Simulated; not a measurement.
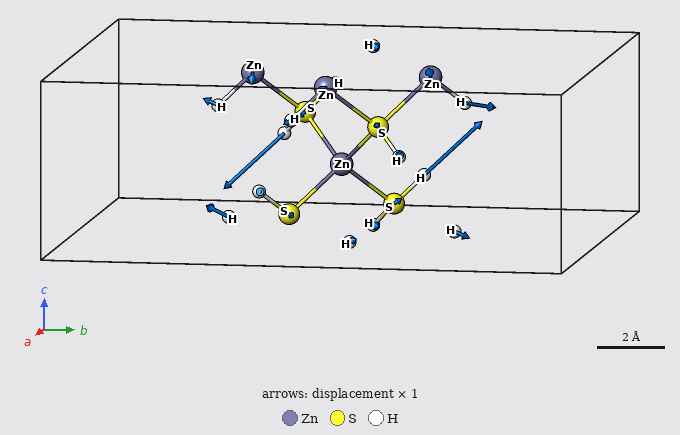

This is a relaxation of a wire of composition ZnH3S. The starting structure is drawn; blue arrows show the displacements (the part carried along by the change of the cell is left out), at their true length.

A ball-and-stick model of the cell of the calculation, with the vacuum cut short (origin shifted), seen slightly off an axis.

Case: wire along [0 0 1], 8 atoms a period, capped with H.

Computed with an electronic-structure code, DFT PBE, scalar-relativistic, plane waves, PAW. (plane-wave cutoff 420 eV; k-point mesh 1 × 1 × 6; occupations gaussian; smearing width 0.05 eV; no spin polarisation; cell relaxed at fixed a, b, alpha, beta, gamma; force threshold 0.02 eV/Å; at most 45 steps)

**Atoms of which element are displaced furthest, and by how much?**

Hydrogen: up to 2.53 Å, against 0.84 Å for zinc.

**Describe the change and its energy.**

The largest moves relative to the centre of the atoms, 2.53 Å, are those of H atoms. Largest moves by element: H 2.53 Å, Zn 0.84 Å, S 0.30 Å. Along the periodic axis the drawn cell goes c 5.443 → 5.507 Å (+1.2 %). Among the contacts that change: H–H 3.087 → 0.752 Å, H–S 1.350 → 3.378 Å, H–Zn 1.550 → 2.985 Å, S–Zn 2.357 → 2.951 Å. New near contacts form, among them: H–H (3.09 → 0.75 Å). Near contacts open, among them: H–S (1.35 → 3.38 Å), H–Zn (1.55 → 2.99 Å). Among the angles between lasting bonds that change: H–Zn–H 109.5° → 168.4°, S–Zn–H 109.5° → 126.7°, S–Zn–H 109.5° → 124.1°. Over 40 accepted moves (44 points after the start) the energy falls by 6.515 eV per cell of the calculation. The largest force component goes from 1.6 to 0.014 eV/Å. The line search rejected the trial steps at points 12, 20, 29 of the run, counted from 0. The SCF was repeated once at an unchanged geometry on a basis and grid sized afresh for the cell, which shifted the energy by 2.6 meV per cell of the calculation at most.

The PBE cell relaxation behind this (20 atoms in its input) took 13 min of wall time on 4 threads of Arm Neoverse V1, with a peak memory of 1.9 GiB. Command: `dft run input.yaml --threads 4 --pin off --max-ram 11264MiB --backend cpu --events-out ev --progress --plain --runs-dir out`. The host was shared, and the program was a development build.
